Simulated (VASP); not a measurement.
The VASP input:

POSCAR:
```
GaN
1.0
    0.0000000000      2.1352350000      2.1352350000
    2.1352350000      0.0000000000      2.1352350000
    2.1352350000      2.1352350000      0.0000000000
Ga N
1 1
Direct
    0.0000000000      0.0000000000      0.0000000000
    0.5000000000      0.5000000000      0.5000000000
```

INCAR.step1:
```
  PREC = Accurate
  ENCUT = 520
  EDIFF = 1E-6
  ISMEAR = 0
  SIGMA = 0.02
  LREAL = False
  LASPH = True
  NELM = 80
  ALGO = Normal
  ISIF = 2
  LWAVE = False
  LCHARG = True
  GGA = PE
  NBANDS = 16
```

KPOINTS.step1:
```
regular mesh
0
Gamma
  10 10 10
```

INCAR.step2:
```
  PREC = Accurate
  ENCUT = 520
  EDIFF = 1E-6
  ISMEAR = 0
  SIGMA = 0.05
  LREAL = False
  LASPH = True
  NELM = 80
  ALGO = Normal
  ISIF = 2
  LWAVE = False
  LCHARG = False
  GGA = PE
  NBANDS = 16
  ICHARG = 11
```

KPOINTS.step2:
```
path GXWKGLUWLK,UX
15
line-mode
reciprocal
 0.0000000000  0.0000000000  0.0000000000  G
 0.5000000000  0.0000000000  0.5000000000  X

 0.5000000000  0.0000000000  0.5000000000  X
 0.5000000000  0.2500000000  0.7500000000  W

 0.5000000000  0.2500000000  0.7500000000  W
 0.3750000000  0.3750000000  0.7500000000  K

 0.3750000000  0.3750000000  0.7500000000  K
 0.0000000000  0.0000000000  0.0000000000  G

 0.0000000000  0.0000000000  0.0000000000  G
 0.5000000000  0.5000000000  0.5000000000  L

 0.5000000000  0.5000000000  0.5000000000  L
 0.6250000000  0.2500000000  0.6250000000  U

 0.6250000000  0.2500000000  0.6250000000  U
 0.5000000000  0.2500000000  0.7500000000  W

 0.5000000000  0.2500000000  0.7500000000  W
 0.5000000000  0.5000000000  0.5000000000  L

 0.5000000000  0.5000000000  0.5000000000  L
 0.3750000000  0.3750000000  0.7500000000  K

 0.6250000000  0.2500000000  0.6250000000  U
 0.5000000000  0.0000000000  0.5000000000  X
```

System: rocksalt GaN, space group Fm-3m, 2 atoms in the primitive cell.

Computed with VASP: PBE, VASP PAW PBE potentials, release 64 (Ga_d, N), no spin polarisation, no spin-orbit coupling, 10×10×10 k mesh, 520 eV cutoff.

What does the calculation give for the electronic structure? The path is Γ–X–W–K–Γ–L–U–W–L–K|U–X.

A semiconductor. The gap along this path is 0.40 eV and indirect, from the valence-band top between K and Γ to the conduction-band bottom at X; the smallest direct gap is 2.37 eV, at Γ. The top valence band spans 4.6 eV and the lowest conduction band 6.1 eV. The direct gaps are 5.03 eV at K, 3.33 eV at X and 5.03 eV at U.

LDA, GGA and most meta-GGA functionals understate gaps. The usual form of GaN is wurtzite. The cell was derived from a database entry in an earlier step, so it needn't be the measured one.

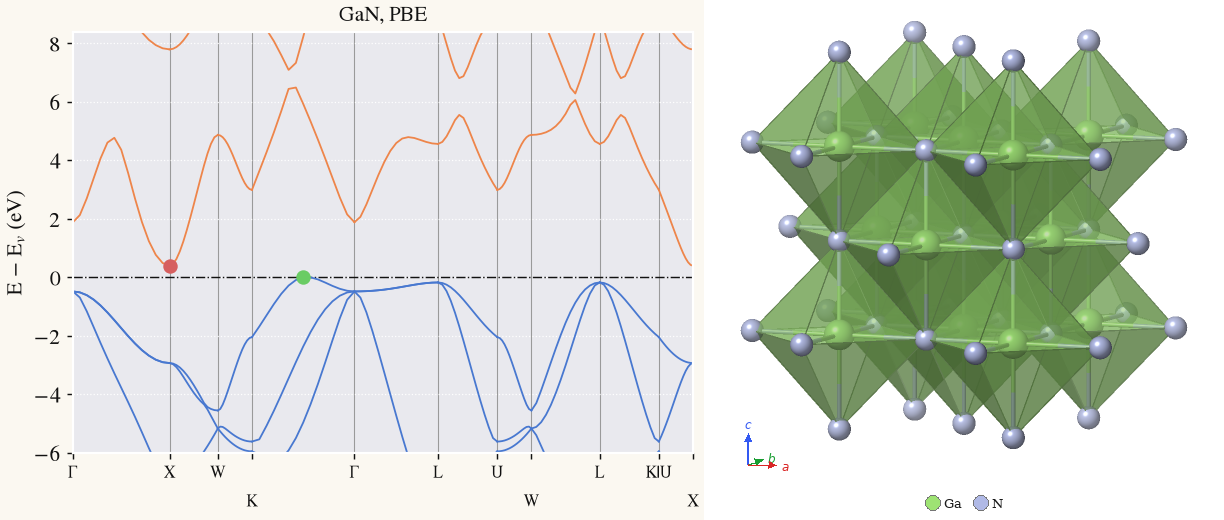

Band structure, beside the structure. Energies are counted from the top of the valence band.

Run time: the PBE band structure behind this (2 atoms in its input) took 28 s (wall time) on one MPI rank of Intel Xeon Platinum 8488C (Sapphire Rapids). Launch command: `mpirun -np 1 vasp_std > vasp.out`. The host was shared with other jobs.
